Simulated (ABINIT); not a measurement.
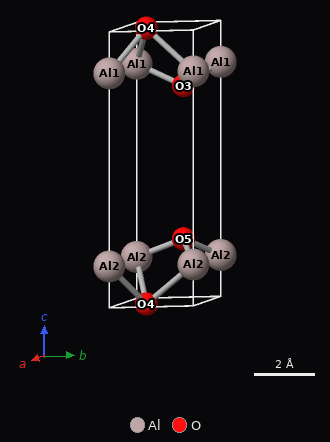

*The structure (ball-and-stick view of the cell of the calculation, seen slightly off an axis; atoms are numbered from 1 in the order of the input). An atom can appear more than once, as a periodic image.*

Near neighbours in the periodic cell (some may lie outside the picture): Al has 6 O at 1.80 to 2.18 Å; O has 3 Al at 1.80 Å; O has 6 Al at 2.18 Å.

# Run report: Al₂O₃, single-point calculation

- system: Al₂O₃ (5 atoms in the cell)
- method: Kohn-Sham DFT of a periodic cell, PBE, JTH PAW PBE v2.0, no spin polarisation (ABINIT 10.8.3)

The structure derives from a Materials Project entry.

What the program printed
```
.Version 10.8.3 of ABINIT
 Symmetries : space group P-6 m 2 (#187); Bravais hP (primitive hexag.)
================================================================================
 Values of the parameters that define the memory need of the present run
     intxc =       0    ionmov =       0      iscf =      17    lmnmax =       8
     lnmax =       4     mgfft =      80  mpssoang =       2    mqgrid =    5329
     natom =       5  nloc_mem =       2    nspden =       1   nspinor =       1
    nsppol =       1      nsym =      12    n1xccc =       1    ntypat =       2
    occopt =       3   xclevel =       2
       mpw =        2410          nfft =       46080          nkpt =          32
 PAW method is used; the additional fine FFT grid is defined by:
   mgfftf=       108    nfftf =    139968
================================================================================
================================================================================

--------------------------------------------------------------------------------
------------- Echo of variables that govern the present computation ------------
--------------------------------------------------------------------------------
 -outvars: echo values of preprocessed input variables --------
            acell      1.0000000000E+00  1.0000000000E+00  1.0000000000E+00 Bohr
              amu      2.69815390E+01  1.59994000E+01
             ecut      2.30000000E+01 Hartree
           enunit           1
              ixc          11
         kptrlatt       11    0    0      0   11    0      0    0    3
          kptrlen      5.29317265E+01
            natom           5
            nband          16
            ngfft          24      24      80
          ngfftdg          36      36     108
             nkpt          32
            nstep         100
             nsym          12
           ntypat           2
           occopt           3
        pawecutdg      4.50000000E+01 Hartree
         pawxcdev           0
           prtden           0
        prtebands           0
           prteig           0
            prtwf           0
            rprim      5.4505842067E+00  0.0000000000E+00  0.0000000000E+00
                      -2.7252921035E+00  4.7203443885E+00  0.0000000000E+00
                       0.0000000000E+00  0.0000000000E+00  1.7643908822E+01
          spgroup         187
           tolvrs      1.00000000E-09
           tsmear      1.83747000E-03 Hartree
            typat      1  1  2  2  2
           useylm           1
           xangst      0.0000000000E+00  0.0000000000E+00  7.9363128985E+00
                       0.0000000000E+00  0.0000000000E+00  1.4004415551E+00
                      -5.2918092139E-11  1.6652657842E+00  7.2610359607E+00
                       1.4421624731E+00  8.3263289210E-01  0.0000000000E+00
                      -5.2918092139E-11  1.6652657842E+00  2.0757184929E+00
            xcart      0.0000000000E+00  0.0000000000E+00  1.4997457828E+01
                       0.0000000000E+00  0.0000000000E+00  2.6464509946E+00
                      -1.0000070125E-10  3.1468962590E+00  1.3721369356E+01
                       2.7252921033E+00  1.5734481295E+00  0.0000000000E+00
                      -1.0000070125E-10  3.1468962590E+00  3.9225394661E+00
             xred      0.0000000000E+00  0.0000000000E+00  8.5000767000E-01
                       0.0000000000E+00  0.0000000000E+00  1.4999233000E-01
                       3.3333333333E-01  6.6666666667E-01  7.7768308000E-01
                       6.6666666667E-01  3.3333333333E-01  0.0000000000E+00
                       3.3333333333E-01  6.6666666667E-01  2.2231692000E-01
            znucl       13.00000    8.00000

================================================================================

 chkinp: Checking input parameters for consistency.

================================================================================
== DATASET  1 ==================================================================

--- !DatasetInfo
iteration_state: {dtset: 1, }
dimensions: {natom: 5, nkpt: 32, mband: 16, nsppol: 1, nspinor: 1, nspden: 1, mpw: 2410, }
cutoff_energies: {ecut:  23.0, pawecutdg:  45.0, }
electrons: {nelect:   2.40000000E+01, charge:   0.00000000E+00, occopt:   3.00000000E+00, tsmear:   1.83747000E-03, }
meta: {optdriver: 0, ionmov: 0, optcell: 0, iscf: 17, paral_kgb: 0, }
...

 Exchange-correlation functional for the present dataset will be:
  GGA: Perdew-Burke-Ernzerhof functional - ixc=11
  J.P.Perdew, K.Burke, M.Ernzerhof, PRL 77, 3865 (1996)

 Real(R)+Recip(G) space primitive vectors, cartesian coordinates (Bohr,Bohr^-1):
 R(1)=  5.4505842  0.0000000  0.0000000  G(1)=  0.1834666  0.1059245  0.0000000
 R(2)= -2.7252921  4.7203444  0.0000000  G(2)=  0.0000000  0.2118489  0.0000000
 R(3)=  0.0000000  0.0000000 17.6439088  G(3)=  0.0000000  0.0000000  0.0566768
 Unit cell volume ucvol=  4.5395368E+02 bohr^3
 Angles (23,13,12)=  9.00000000E+01  9.00000000E+01  1.20000000E+02 degrees

 Coarse grid specifications (used for wave-functions):

 getcut: wavevector=  0.0000  0.0000  0.0000  ngfft=  24  24  80
         ecut(hartree)=     23.000   => boxcut(ratio)=   2.03957

 Fine grid specifications (used for densities):

 getcut: wavevector=  0.0000  0.0000  0.0000  ngfft=  36  36 108
         ecut(hartree)=     45.000   => boxcut(ratio)=   2.02702

--- Pseudopotential description ------------------------------------------------
- pspini: atom type   1  psp file is ./Al.GGA_PBE-JTH.xml
 Pseudopotential format is: paw10
 basis_size (lnmax)=  4 (lmn_size=  8), orbitals=   0   0   1   1
 Spheres core radius: rc_sph= 1.90363307
 Shapefunction is SIN type: shapef(r)=[sin(pi*r/rshp)/(pi*r/rshp)]**2
 Radius for shape functions =  1.60786206
 Compensation charge density is not taken into account in XC energy/potential

- pspini: atom type   2  psp file is ./O.GGA_PBE-JTH.xml
 Pseudopotential format is: paw10
 basis_size (lnmax)=  4 (lmn_size=  8), orbitals=   0   0   1   1
 Spheres core radius: rc_sph= 1.41465230
 Shapefunction is SIN type: shapef(r)=[sin(pi*r/rshp)/(pi*r/rshp)]**2
 Radius for shape functions =  1.20231231
 Compensation charge density is not taken into account in XC energy/potential

   1.55314922E+02                                ecore*ucvol(ha*bohr**3)
--------------------------------------------------------------------------------

================================================================================

--- !BeginCycle
iteration_state: {dtset: 1, }
solver: {iscf: 17, nstep: 100, nline: 4, wfoptalg: 10, }
tolerances: {tolvrs: 1.00E-09, }
...

     iter   Etot(hartree)      deltaE(h)  residm     nres2
 ETOT  1  -53.063725754960    -5.306E+01 5.323E-02 6.324E+01
 ETOT  2  -52.962541039461     1.012E-01 1.474E-02 2.391E+01
 ETOT  3  -52.938527212045     2.401E-02 3.751E-03 1.718E+00
 ETOT  4  -52.937667416599     8.598E-04 1.508E-03 3.680E-02
 ETOT  5  -52.937630981844     3.643E-05 5.222E-04 1.871E-02
 ETOT  6  -52.937548408917     8.257E-05 7.476E-05 7.616E-03
 ETOT  7  -52.937519064909     2.934E-05 3.265E-05 5.259E-03
 ETOT  8  -52.937494779033     2.429E-05 1.973E-05 2.106E-03
 ETOT  9  -52.937488855034     5.924E-06 3.664E-05 2.704E-04
 ETOT 10  -52.937484761174     4.094E-06 3.414E-05 2.427E-04
 ETOT 11  -52.937479590972     5.170E-06 5.100E-05 1.718E-05
 ETOT 12  -52.937478791518     7.995E-07 4.142E-05 1.706E-06
 ETOT 13  -52.937478789072     2.445E-09 5.146E-05 9.327E-07
 ETOT 14  -52.937478790640    -1.567E-09 3.919E-05 4.513E-07
 ETOT 15  -52.937478785086     5.554E-09 4.671E-05 5.285E-08
 ETOT 16  -52.937478783966     1.120E-09 3.489E-05 1.428E-08
 ETOT 17  -52.937478783718     2.486E-10 3.894E-05 4.299E-09
 ETOT 18  -52.937478783762    -4.450E-11 2.827E-05 5.527E-09
 ETOT 19  -52.937478783732     3.011E-11 2.914E-05 3.760E-09
 ETOT 20  -52.937478783724     7.901E-12 2.059E-05 6.611E-10

 At SCF step   20       nres2   =  6.61E-10 < tolvrs=  1.00E-09 =>converged.

 Cartesian components of stress tensor (hartree/bohr^3)
  sigma(1 1)= -1.71736734E-05  sigma(3 2)=  0.00000000E+00
  sigma(2 2)= -1.71736734E-05  sigma(3 1)=  0.00000000E+00
  sigma(3 3)=  4.89090574E-07  sigma(2 1)=  2.34042170E-14

--- !ResultsGS
iteration_state: {dtset: 1, }
comment   : Summary of ground state results
lattice_vectors:
- [  5.4505842,   0.0000000,   0.0000000, ]
- [ -2.7252921,   4.7203444,   0.0000000, ]
- [  0.0000000,   0.0000000,  17.6439088, ]
lattice_lengths: [   5.45058,    5.45058,   17.64391, ]
lattice_angles: [ 90.000,  90.000, 120.000, ] # degrees, (23, 13, 12)
lattice_volume:   4.5395368E+02
convergence: {deltae:  7.901E-12, res2:  6.611E-10, residm:  2.059E-05, diffor: null, }
etotal    :  -5.29374788E+01
entropy   :   0.00000000E+00
fermie    :   1.71894363E-01
cartesian_stress_tensor: # hartree/bohr^3
- [ -1.71736734E-05,   2.34042170E-14,   0.00000000E+00, ]
- [  2.34042170E-14,  -1.71736734E-05,   0.00000000E+00, ]
- [  0.00000000E+00,   0.00000000E+00,   4.89090574E-07, ]
pressure_GPa:   3.3205E-01
xred      :
- [  0.0000E+00,   0.0000E+00,   8.5001E-01, Al]
- [  0.0000E+00,   0.0000E+00,   1.4999E-01, Al]
- [  3.3333E-01,   6.6667E-01,   7.7768E-01,  O]
- [  6.6667E-01,   3.3333E-01,   0.0000E+00,  O]
- [  3.3333E-01,   6.6667E-01,   2.2232E-01,  O]
cartesian_forces: # hartree/bohr
- [ -1.18562493E-28,  -4.10712525E-28,   1.33358156E-03, ]
- [ -1.97604156E-29,  -2.39582306E-28,  -1.33358156E-03, ]
- [ -2.17364571E-28,   6.73112193E-28,  -1.22602324E-03, ]
- [  1.77843740E-28,  -4.67755931E-28,  -0.00000000E+00, ]
- [  1.77843740E-28,   4.44938568E-28,   1.22602324E-03, ]
force_length_stats: {min:   5.00423827E-28, max:   1.33358156E-03, mean:   1.02384192E-03, }
...

 Integrated electronic density in atomic spheres:
 ------------------------------------------------
 Atom  Sphere_radius  Integrated_density
    1        1.90363          0.87172400
    2        1.90363          0.87172400
    3        1.41465          4.68863800
    4        1.41465          4.57987330
    5        1.41465          4.68863800

================================================================================

 ----iterations are completed or convergence reached----

 Mean square residual over all n,k,spin=   40.719E-09; max=  20.593E-06
 reduced coordinates (array xred) for    5 atoms
       0.000000000000      0.000000000000      0.850007670000
       0.000000000000      0.000000000000      0.149992330000
       0.333333333333      0.666666666667      0.777683080000
       0.666666666667      0.333333333333      0.000000000000
       0.333333333333      0.666666666667      0.222316920000
 rms dE/dt=  1.1671E-02; max dE/dt=  2.3530E-02; dE/dt below (all hartree)
    1       0.000000000000      0.000000000000     -0.023529591375
    2       0.000000000000     -0.000000000000      0.023529591375
    3       0.000000000000     -0.000000000000      0.021631842272
    4      -0.000000000000      0.000000000000      0.000000000000
    5      -0.000000000000     -0.000000000000     -0.021631842272

 cartesian coordinates (angstrom) at end:
    1      0.00000000000000     0.00000000000000     7.93631289853244
    2      0.00000000000000     0.00000000000000     1.40044155514495
    3     -0.00000000005292     1.66526578420897     7.26103596073955
    4      1.44216247314189     0.83263289210448     0.00000000000000
    5     -0.00000000005292     1.66526578420897     2.07571849293784

 cartesian forces (hartree/bohr) at end:
    1     -0.00000000000000    -0.00000000000000     0.00133358155564
    2     -0.00000000000000    -0.00000000000000    -0.00133358155564
    3     -0.00000000000000     0.00000000000000    -0.00122602324063
    4      0.00000000000000    -0.00000000000000    -0.00000000000000
    5      0.00000000000000     0.00000000000000     0.00122602324063
 frms,max,avg= 6.6147036E-04 1.3335816E-03   0.000E+00  0.000E+00  0.000E+00 h/b

 cartesian forces (eV/Angstrom) at end:
    1     -0.00000000000000    -0.00000000000000     0.06857552078606
    2     -0.00000000000000    -0.00000000000000    -0.06857552078606
    3     -0.00000000000000     0.00000000000000    -0.06304464985000
    4      0.00000000000000    -0.00000000000000    -0.00000000000000
    5      0.00000000000000     0.00000000000000     0.06304464985000
 frms,max,avg= 3.4014173E-02 6.8575521E-02   0.000E+00  0.000E+00  0.000E+00 e/A
 length scales=  1.000000000000  1.000000000000  1.000000000000 bohr
              =  0.529177210544  0.529177210544  0.529177210544 angstroms
 Fermi (or HOMO) energy (eV) =   4.67748   Average Vxc (eV)=  -8.33411
 Eigenvalues (   eV  ) for nkpt=  32  k points:
 kpt#   1, nband= 16, wtk=  0.00275, kpt=  0.0000  0.0000  0.0000 (reduced coord)
 -17.20031  -16.17985  -15.00605   -3.46420   -0.61727    0.03655    0.03655    0.26523
   0.26523    0.97380    0.97380    1.26236    6.26251    8.89494    9.29246   10.62388
 prteigrs : prtvol=0 or 1, do not print more k-points.

--- !EnergyTerms
iteration_state     : {dtset: 1, }
comment             : Components of total free energy in Hartree
kinetic             :  2.51047235481929E+01
hartree             :  4.05947726953597E+01
xc                  : -1.12226114409213E+01
Ewald energy        : -1.19745489380174E+01
psp_core            :  3.42138258200409E-01
local_psp           : -1.00299662402968E+02
PAW spherical_terms :  4.51770474119797E+00
internal            : -5.29374835389561E+01
'-kT*entropy'       :  1.87942306218437E-15
total_energy        : -5.29374835389561E+01
total_energy_eV     : -1.44050231146880E+03
...

--- !EnergyTermsDC
iteration_state     : {dtset: 1, }
comment             : '"Double-counting" decomposition of free energy'
band_energy         : -4.08102561866212E+00
Ewald energy        : -1.19745489380174E+01
psp_core            :  3.42138258200409E-01
xc_dc               : -3.78071163410059E+01
PAW spherical_terms :  5.83073855760954E-01
internal            : -5.29374787837240E+01
'-kT*entropy'       :  1.87942306218437E-15
total_energy_dc     : -5.29374787837240E+01
total_energy_dc_eV  : -1.44050218207234E+03
...

--- !EnergyTermsWithPAWCore
iteration_state     : {dtset: 1, }
comment             : 'Components of total free energy, including PAW core contributions'
Total energy        : -7.11708122009356E+02
Total energy DC     : -7.11708117254124E+02
Total energy (eV)   : -1.93665646023984E+04
Total energy DC (eV): -1.93665644730019E+04
...

 Cartesian components of stress tensor (hartree/bohr^3)
  sigma(1 1)= -1.71736734E-05  sigma(3 2)=  0.00000000E+00
  sigma(2 2)= -1.71736734E-05  sigma(3 1)=  0.00000000E+00
  sigma(3 3)=  4.89090574E-07  sigma(2 1)=  2.34042170E-14

-Cartesian components of stress tensor (GPa)         [Pressure=  3.3205E-01 GPa]
- sigma(1 1)= -5.05266915E-01  sigma(3 2)=  0.00000000E+00
- sigma(2 2)= -5.05266915E-01  sigma(3 1)=  0.00000000E+00
- sigma(3 3)=  1.43895415E-02  sigma(2 1)=  6.88575837E-10

== END DATASET(S) ==============================================================
================================================================================

 -outvars: echo values of variables after computation  --------
            acell      1.0000000000E+00  1.0000000000E+00  1.0000000000E+00 Bohr
           etotal     -5.2937478784E+01
            fcart     -1.1856249331E-28 -4.1071252458E-28  1.3335815556E-03
                      -1.9760415552E-29 -2.3958230600E-28 -1.3335815556E-03
                      -2.1736457107E-28  6.7311219305E-28 -1.2260232406E-03
                       1.7784373997E-28 -4.6775593076E-28 -0.0000000000E+00
                       1.7784373997E-28  4.4493856830E-28  1.2260232406E-03
            rprim      5.4505842067E+00  0.0000000000E+00  0.0000000000E+00
                      -2.7252921035E+00  4.7203443885E+00  0.0000000000E+00
                       0.0000000000E+00  0.0000000000E+00  1.7643908822E+01
           strten     -1.7173673379E-05 -1.7173673389E-05  4.8909057389E-07
                       0.0000000000E+00  0.0000000000E+00  2.3404216989E-14
           xangst      0.0000000000E+00  0.0000000000E+00  7.9363128985E+00
                       0.0000000000E+00  0.0000000000E+00  1.4004415551E+00
                      -5.2918092139E-11  1.6652657842E+00  7.2610359607E+00
                       1.4421624731E+00  8.3263289210E-01  0.0000000000E+00
                      -5.2918092139E-11  1.6652657842E+00  2.0757184929E+00
             xred      0.0000000000E+00  0.0000000000E+00  8.5000767000E-01
                       0.0000000000E+00  0.0000000000E+00  1.4999233000E-01
                       3.3333333333E-01  6.6666666667E-01  7.7768308000E-01
                       6.6666666667E-01  3.3333333333E-01  0.0000000000E+00
                       3.3333333333E-01  6.6666666667E-01  2.2231692000E-01
 Calculation completed.
```

The run was set up as follows.

Input file
```
# Pseudopotentials
pp_dirpath "./"
pseudos "Al.GGA_PBE-JTH.xml, O.GGA_PBE-JTH.xml"

# Structure
acell 3*1.0
rprim
     5.4505842067     0.0000000000     0.0000000000
    -2.7252921035     4.7203443885     0.0000000000
     0.0000000000     0.0000000000    17.6439088223
ntypat 2
znucl 13 8
natom 5
typat 1 1 2 2 2
xred
     0.0000000000     0.0000000000     0.8500076700
     0.0000000000     0.0000000000     0.1499923300
     0.3333333333     0.6666666667     0.7776830800
     0.6666666667     0.3333333333     0.0000000000
     0.3333333333     0.6666666667     0.2223169200

# Plane-wave basis
ecut 625.861884 eV
pawecutdg 45.0
pawxcdev 0

# k points
kptopt 1
ngkpt 11 11 3
nshiftk 1
shiftk 0.0 0.0 0.0

# Exchange and correlation
ixc 11

# Bands and occupations
nband 16
occopt 3
tsmear 0.00183747

# SCF cycle
nstep 100
tolvrs 1.0e-9

# Output
iomode 3
prtwf 0
prtden 0
prteig 0
prtebands 0
enunit 1
```

Command:
```bash
abinit run.abi > log 2>&1
```

Summary

| quantity | value |
| --- | --- |
| outcome | converged |
| space group (tolerance 0.01 Å) | P-6m2 (187) |
| electrons treated | 24 |
| free energy | −1440.5022 eV |
| Fermi energy | 4.677 eV |
| gap on the k-point mesh | 4.76 eV |
| pressure | 0.33 GPa |
| largest force (length of the vector) | 0.069 eV/Å |
| hardware | 1 thread of Intel Xeon @ 2.50GHz (Skylake/Cascade Lake), 32 GiB of memory available, shared host |
| wall time | 99 s |
| peak memory | 0.14 GiB |
